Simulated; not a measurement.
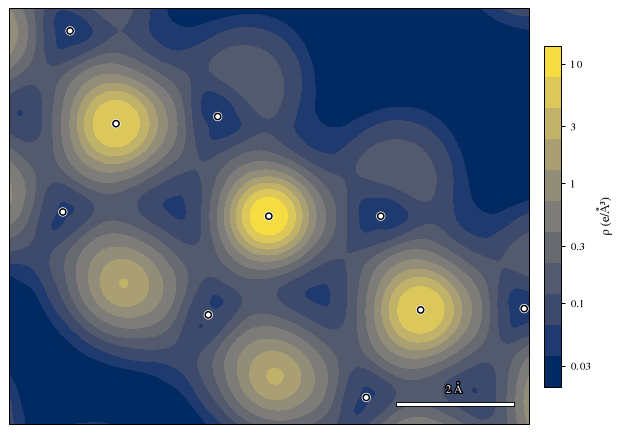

A point defect in Al2O3, in a 60-site supercell (relaxed): valence pseudo-density, on a plane through the defect site (centre) and two of its neighbours; periodic copies of the defect may show near the edges. Circles mark nuclei.

Host space group Pnnm; k mesh 2×2×1, Gaussian smearing of 0.05 eV; spin-polarised. The whole host distorts in the relaxation (its database cell isn't a minimum at this level), so more than the defect changes. The host cell comes from a database of computed structures, not from a measurement. Periodic copies of the defect are only 9.4 Å apart, so its states may overlap. The defect started at one place with small seeded moments; other sites and spin states weren't tried.

Level of theory: DFT PBE, scalar-relativistic, plane waves, PAW.

### Which defect is it: interstitial Li, interstitial H or F on an oxygen site?

F on an oxygen site: the site holds an atom whose density differs from that of its host twins. Counted by group (filled d shells left out), the cell holds 1 valence electron more than the perfect one, and no moment. The electron count is odd, yet no moment remains: both spins share partly filled bands (by smearing, or filled at some k-points only), which isn't shown to be the ground state.

Run times: 4.6 min (neutral defect) and 9.9 s (perfect supercell), on 4 threads of Arm Neoverse V1 (shared host).
